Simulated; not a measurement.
# Mending a single-point calculation on FeAs2

System: FeAs2 (Pnnm, 6 atoms in the cell).
Method of the first run: DFT, PBE, plane waves, PAW, no spin polarisation.

The structure derives from an entry of the Crystallography Open Database. Some settings of this run were made unusual or wrong on purpose. Text and figures count atoms from 1; the logs count them from 0 in places.

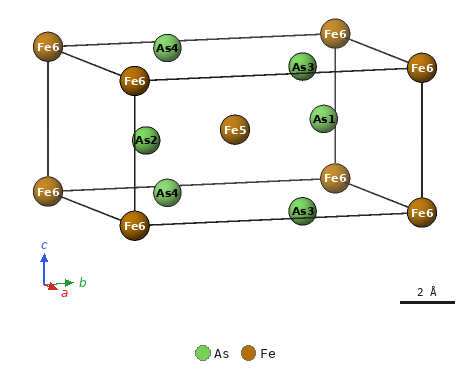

Figure 1. The structure (ball-and-stick view of the cell of the calculation, seen slightly off an axis; atoms are numbered from 1 in the order of the input). An atom can appear more than once, as a periodic image.

Input file, the first run:
```yaml
crystal:
  lattice:
    - [10.017816, 0.0, 0.0]
    - [0.0, 11.31152249, 0.0]
    - [0.0, 0.0, 5.44656857]
  atoms:
    - { symbol: As, position: [0.3237, 0.8624, 0.5] }
    - { symbol: As, position: [0.6763, 0.1376, 0.5] }
    - { symbol: As, position: [0.8237, 0.6376, 0.0] }
    - { symbol: As, position: [0.1763, 0.3624, 0.0] }
    - { symbol: Fe, position: [0.5, 0.5, 0.5] }
    - { symbol: Fe, position: [0.0, 0.0, 0.0] }
hamiltonian:
  xc: pbe
  pseudopotentials: { kind: paw }
kpoints:
  mp_grid: { grid: [5, 5, 9] }
scf:
  occupations: { method: fermi_dirac, width: 0.05 }
  max_iter: 60
output:
  forces: true
  stress: true
  eigenvalues: true
```

Launched with:
```bash
dft run input.yaml --threads 2 --pin off --max-ram 5632MiB --backend cpu --events-out ev --progress --plain --runs-dir out
```

Hardware: 2 threads of Intel Xeon (Granite Rapids), 128 GiB of memory available, shared host.

Output, shortened to warnings, some set-up lines, iterations and results (the first run):
```
Basis set: ecut = 420 eV, 12047 PW (Γ), exchange–correlation on 144×160×80 points (8 copies of the dense FFT grid, shifted against one another)
Symmetry: 8 space group operations
k-points: 45 of 225
Initial density: superposition of atomic densities (neutral atoms: chi_scale 0, normalization atom), corrected by the library's trained network
[...]
SCF iter   1: F=—  HF=-28357.010145 eV  |F-HF|=—  |Δ(HF+E_count)|=         —  Δρ=8.25e-2  dr2=8.20e1  ethr=1.77e-3  ⟨swp⟩=6.5  Hψ=8188  notcnv=0
SCF iter   2: F=—  HF=-28356.401213 eV  |F-HF|=—  |Δ(HF+E_count)|=   6.09e-1  Δρ=7.26e-2  dr2=5.04e1  ethr=1.77e-3  ⟨swp⟩=3.0  Hψ=4086  notcnv=0
SCF iter   3: F=—  HF=-28356.323269 eV  |F-HF|=—  |Δ(HF+E_count)|=   7.79e-2  Δρ=5.44e-2  dr2=2.84e1  ethr=1.77e-3  ⟨swp⟩=2.0  Hψ=2604  notcnv=0
SCF iter   4: F=—  HF=-28356.367660 eV  |F-HF|=—  |Δ(HF+E_count)|=   4.44e-2  Δρ=1.42e-2  dr2=3.89e-1  ethr=1.77e-3  ⟨swp⟩=2.0  Hψ=2604  notcnv=0
SCF iter   5: F=—  HF=-28356.402918 eV  |F-HF|=—  |Δ(HF+E_count)|=   3.53e-2  Δρ=1.72e-2  dr2=6.97e-1  ethr=4.23e-4  ⟨swp⟩=2.0  Hψ=2616  notcnv=0
[... 14 lines ...]
SCF iter  20: F=—  HF=-28356.402071 eV  |F-HF|=—  |Δ(HF+E_count)|=   2.41e-6  Δρ=1.02e-5  dr2=6.54e-7  ethr=4.71e-9  ⟨swp⟩=1.0  Hψ=2520  notcnv=0
SCF iter  21: F=—  HF=-28356.402072 eV  |F-HF|=—  |Δ(HF+E_count)|=   4.30e-7  Δρ=1.98e-5  dr2=1.20e-6  ethr=7.11e-10  ⟨swp⟩=1.5  Hψ=2560  notcnv=0
SCF iter  22: F=—  HF=-28356.402072 eV  |F-HF|=—  |Δ(HF+E_count)|=   6.72e-8  Δρ=3.59e-6  dr2=1.54e-7  ethr=7.11e-10  ⟨swp⟩=2.0  Hψ=2636  notcnv=0
SCF iter  23: F=-28356.402072 eV  HF=-28356.402072 eV  |F-HF|=1.34e-9  |Δ(HF+E_count)|=   6.65e-8  Δρ=1.43e-6  dr2=1.58e-8  ethr=1.09e-10  ⟨swp⟩=3.0  Hψ=7067  notcnv=0
SCF 1 converged in 23 iterations: F = -28356.402072 eV  dr2 = 1.58e-8
SCF converged after 23 iterations
Free energy (F): -28356.402072 eV
Harris-Foulkes:  -28356.402072 eV  (|F-HF|=1.34e-9)
Internal energy: -28355.797364 eV  (E = F + TS)
E sigma→0 (E₀):  -28356.099718 eV
Entropy (-TS):   -0.604708 eV (-100.785 meV/atom)
Fermi energy:    -2.036026 eV
--- Per-component energies (eV) ---
  E_band       = -2656.301667
  E_kinetic    = 1078.731199
  E_local      = -19814.154595  (includes V_loc(G=0)·N_el)
  E_nonlocal   = -2215.369800
  E_hartree    = 9278.719280
  E_xc         = -516.750883
  E_vxc        = -570.780650  (∫ρ·V_xc dr)
  E_paw        = -10085.734962  (= ΣΔE_a)
  E_vpaw       = 307.824073  (= ΣTr[D̂ρ^β])
  E_aug_tail   = 0.001755  (compensation charges beyond the density's cutoff)
  E_ewald      = -6081.239358
  E_smearing   = -0.604708  (= −TS)
  E_closure    = 0.000000  (closes the sum)
  Σ components = -28356.402072   (vs F -28356.402072, Δ=0.00e0)
--- Forces (eV/Å), atoms counted from 1 ---
  atom   1  As    -0.04904217     0.17809502     0.00000000
  atom   2  As     0.04904217    -0.17809502     0.00000000
  atom   3  As    -0.04904217    -0.17809502     0.00000000
  atom   4  As     0.04904217     0.17809502     0.00000000
  atom   5  Fe     0.00000000     0.00000000     0.00000000
  atom   6  Fe     0.00000000     0.00000000     0.00000000
  max |Σ_I F_I| component: 2.78e-17 eV/Å
--- Stress (GPa, compression-positive) ---
       -2.717715       0.000000       0.000000
        0.000000      -2.393386       0.000000
        0.000000       0.000000      -1.816348
  P = ⅓ Tr σ = -2.3091 GPa (-23.091 kbar)
```

Diagnose this run and give a change of the input that cures it.

Answer. The input was spoiled on purpose: a lattice typed in bohr (`crystal.lattice`). Numbers in bohr are read as ångström, so the cell is 1.89 times too large and the atoms hardly bond. The run converged all the same; its numbers are those of the faulty input and shouldn't be used.

A run of the same system that converges differs from this input as follows (lines with − go, lines with + come):
```diff
-    - [10.017816, 0.0, 0.0]
-    - [0.0, 11.31152249, 0.0]
-    - [0.0, 0.0, 5.44656857]
+    - [5.3012, 0.0, 0.0]
+    - [0.0, 5.9858, 0.0]
+    - [0.0, 0.0, 2.8822]
-  max_iter: 60
```

Output, shortened to warnings, some set-up lines, iterations and results (the second run):
```
Basis set: ecut = 420 eV, 1781 PW (Γ), exchange–correlation on 72×90×40 points (8 copies of the dense FFT grid, shifted against one another)
Symmetry: 8 space group operations
k-points: 45 of 225
Initial density: superposition of atomic densities (neutral atoms: chi_scale 0, normalization atom), corrected by the library's trained network
[...]
SCF iter   1: F=—  HF=-28387.092101 eV  |F-HF|=—  |Δ(HF+E_count)|=         —  Δρ=2.86e-3  dr2=3.54e-3  ethr=1.77e-3  ⟨swp⟩=5.9  Hψ=8564  notcnv=0  defer=10
SCF iter   2: F=—  HF=-28387.092494 eV  |F-HF|=—  |Δ(HF+E_count)|=   3.93e-4  Δρ=1.27e-3  dr2=1.01e-3  ethr=3.85e-6  ⟨swp⟩=2.0  Hψ=4542  notcnv=0  defer=50
SCF iter   3: F=—  HF=-28387.092546 eV  |F-HF|=—  |Δ(HF+E_count)|=   5.19e-5  Δρ=3.84e-4  dr2=1.33e-4  ethr=1.10e-6  ⟨swp⟩=1.2  Hψ=2620  notcnv=0  defer=23
SCF iter   4: F=—  HF=-28387.092550 eV  |F-HF|=—  |Δ(HF+E_count)|=   3.72e-6  Δρ=9.48e-5  dr2=9.84e-6  ethr=1.45e-7  ⟨swp⟩=2.0  Hψ=3910  notcnv=0  defer=23
SCF iter   5: F=—  HF=-28387.092582 eV  |F-HF|=—  |Δ(HF+E_count)|=   3.23e-5  Δρ=4.52e-5  dr2=1.72e-6  ethr=1.07e-8  ⟨swp⟩=2.0  Hψ=3725  notcnv=0  defer=23
SCF iter   6: F=—  HF=-28387.092582 eV  |F-HF|=—  |Δ(HF+E_count)|=   1.45e-7  Δρ=1.40e-5  dr2=1.61e-7  ethr=1.87e-9  ⟨swp⟩=2.0  Hψ=3983  notcnv=0  defer=23
SCF iter   7: F=-28387.092583 eV  HF=-28387.092583 eV  |F-HF|=1.04e-9  |Δ(HF+E_count)|=   4.35e-8  Δρ=4.47e-6  dr2=9.15e-9  ethr=1.09e-10  ⟨swp⟩=7.4  Hψ=9642  notcnv=0
SCF 1 converged in 7 iterations: F = -28387.092583 eV  dr2 = 9.15e-9
SCF converged after 7 iterations
Free energy (F): -28387.092583 eV
Harris-Foulkes:  -28387.092583 eV  (|F-HF|=1.04e-9)
Internal energy: -28387.090284 eV  (E = F + TS)
E sigma→0 (E₀):  -28387.091433 eV
Entropy (-TS):   -0.002299 eV (-0.383 meV/atom)
Fermi energy:    14.749311 eV
--- Per-component energies (eV) ---
  E_band       = -1201.559499
  E_kinetic    = 1127.227039
  E_local      = -10501.591108  (includes V_loc(G=0)·N_el)
  E_nonlocal   = -2250.505644
  E_hartree    = 5359.823568
  E_xc         = -557.739217
  E_vxc        = -627.889637  (∫ρ·V_xc dr)
  E_paw        = -10072.429799  (= ΣΔE_a)
  E_vpaw       = 331.552315  (= ΣTr[D̂ρ^β])
  E_aug_tail   = 0.001615  (compensation charges beyond the density's cutoff)
  E_ewald      = -11491.876738
  E_smearing   = -0.002299  (= −TS)
  E_closure    = -0.000000  (closes the sum)
  Σ components = -28387.092583   (vs F -28387.092583, Δ=0.00e0)
--- Forces (eV/Å), atoms counted from 1 ---
  atom   1  As    -0.22145243    -0.12921773     0.00000000
  atom   2  As     0.22145243     0.12921773     0.00000000
  atom   3  As    -0.22145243     0.12921773     0.00000000
  atom   4  As     0.22145243    -0.12921773     0.00000000
  atom   5  Fe     0.00000000     0.00000000     0.00000000
  atom   6  Fe     0.00000000     0.00000000     0.00000000
  max |Σ_I F_I| component: 5.55e-17 eV/Å
--- Stress (GPa, compression-positive) ---
        0.187110       0.000000       0.000000
        0.000000       0.499903       0.000000
        0.000000       0.000000       0.123177
  P = ⅓ Tr σ = 0.2701 GPa (2.701 kbar)
```

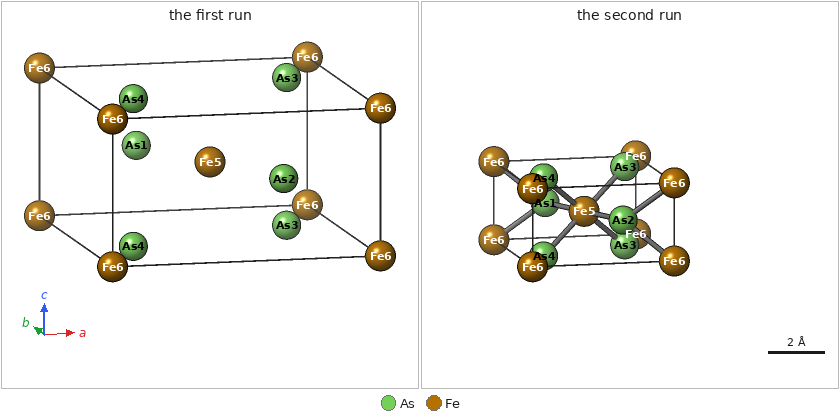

Figure 2. The two input geometries at one scale (ball-and-stick view of the cell of the calculation, seen slightly off an axis). No atom moves by more than 0.005 Å relative to the cell. Cell: a 10.018 → 5.301 Å (−47.1 %), b 11.312 → 5.986 Å (−47.1 %), c 5.447 → 2.882 Å (−47.1 %). Volume −85.2 %. Among the contacts that change: As1–As2 4.708 → 2.491 Å, As1–Fe6 4.512 → 2.387 Å, As1–Fe5 4.464 → 2.362 Å.

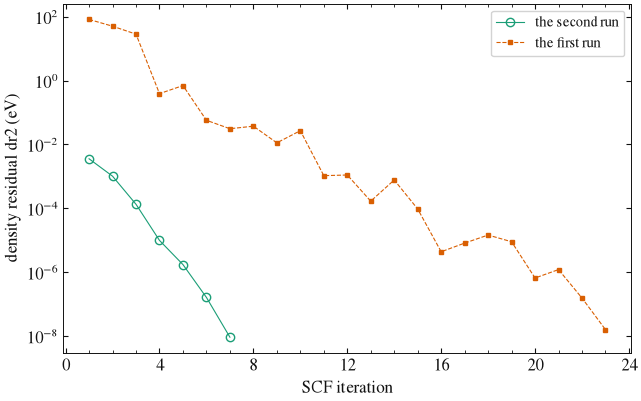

Figure 3. Convergence of the two runs: density residual dr2 against the SCF iteration. The second run takes 7 iterations in all, and the first run takes 23.

The two runs side by side:

| quantity | the first run | the second run |
| --- | --- | --- |
| outcome | converged | converged |
| free energy per atom (eV) | −4726.0670 | −4731.1821 |
| energy per atom, smearing taken to zero (eV) | −4726.0166 | −4731.1819 |
| gap on the mesh (eV) | 0.00 | 0.32 |
| pressure (GPa) | −2.31 | 0.27 |
| volume per atom (Å³) | 102.86 | 15.24 |
| largest force (eV/Å) | 0.185 | 0.256 |
| SCF iterations | 23 | 7 |
| irreducible k-points | 45 | 45 |
| plane waves at Γ | 12047 | 1781 |
| wall time (shared host) | 38 s | 3.1 s |

With the same functional and potentials, the second run lies 5115.1 meV per atom lower. A gap of 0.32 eV opens on the mesh, where the first run has none. The pressure goes from −2.31 to 0.27 GPa. The largest force goes from 0.185 to 0.256 eV/Å. The volume per atom goes from 102.86 to 15.24 Å³. The SCF takes 7 iterations against 23. The plane waves at Γ go from 12047 to 1781. On the same kind of shared host the second run took about 0.081 times as long.
